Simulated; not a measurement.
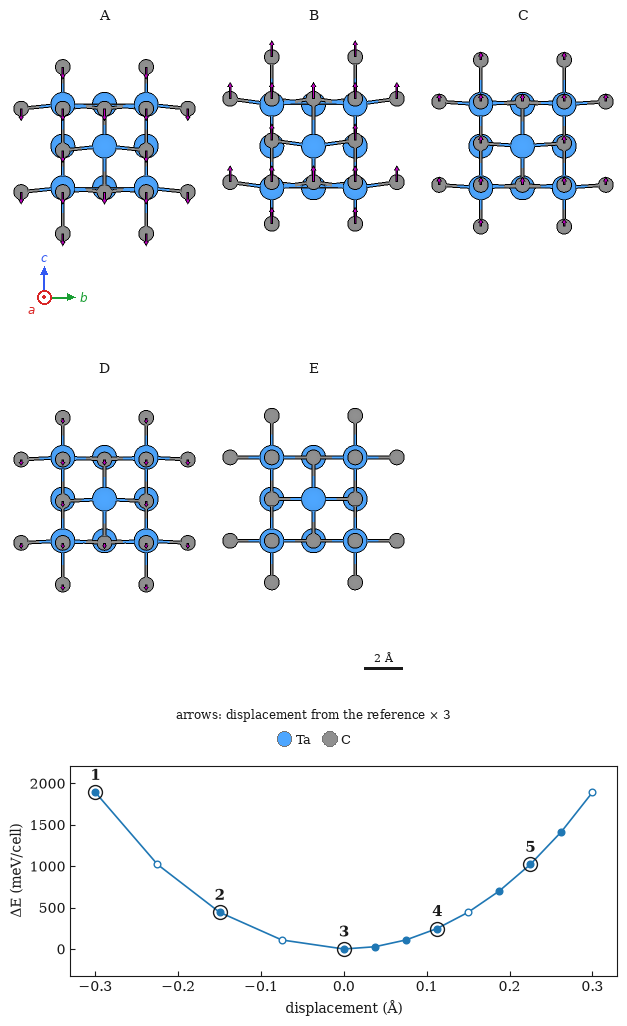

A crystal of Ta4C3 (Pm-3m): the whole C sublattice is shifted rigidly, towards the nearest copy of atom 2 (Ta) at 2.212 Å, all else fixed. The frames are shuffled; the numbered points of the plot belong to them. Hollow markers are points alike by symmetry, not computed again. A ball-and-stick model of the cell of the calculation, seen along the a axis. Purple arrows: displacements from the reference.

Method: DFT r2SCAN, scalar-relativistic, plane waves, PAW. Settings: plane-wave cutoff 500 eV; k-point mesh 10 × 10 × 10; occupations gaussian; smearing width 0.15 eV; no spin polarisation. Energies (free energies at the smearing named) are counted from the relaxed crystal.

### Match the frames to the points.

Point 1 is frame B (the displacement −0.30 Å, 1891 meV/cell); 2 is frame C (the displacement −0.15 Å, 443 meV/cell); 3 is frame E (the displacement 0.00 Å, 0 meV/cell); 4 is frame D (the displacement 0.1125 Å, 247 meV/cell); 5 is frame A (the displacement 0.225 Å, 1021 meV/cell). Of the computed points the lowest is at the displacement 0.00 Å, 0 meV/cell. The end points stand at 1891 meV/cell (−0.30 Å) and 1891 meV/cell (0.30 Å). A fit over the points gives a curvature at zero of about 39 eV/Å² per cell. The well is symmetric. At the highest point the shortest interatomic distance is 1.91 Å, against 2.21 Å in the reference. The distortion takes the space group from Pm-3m to P4mm.

Run times: 9 of the runs behind this (r2SCAN single point; inputs of 7 atoms) took 7.9 to 34 s of wall time each (median 27 s), on 2 threads of virtual AMD Turin (Zen 5). Launch command: `dft run input.yaml --threads 2 --pin off --max-ram 5120MiB --backend cpu --events-out ev --progress --plain --runs-dir out`. The hosts were shared, and the program was a development build.
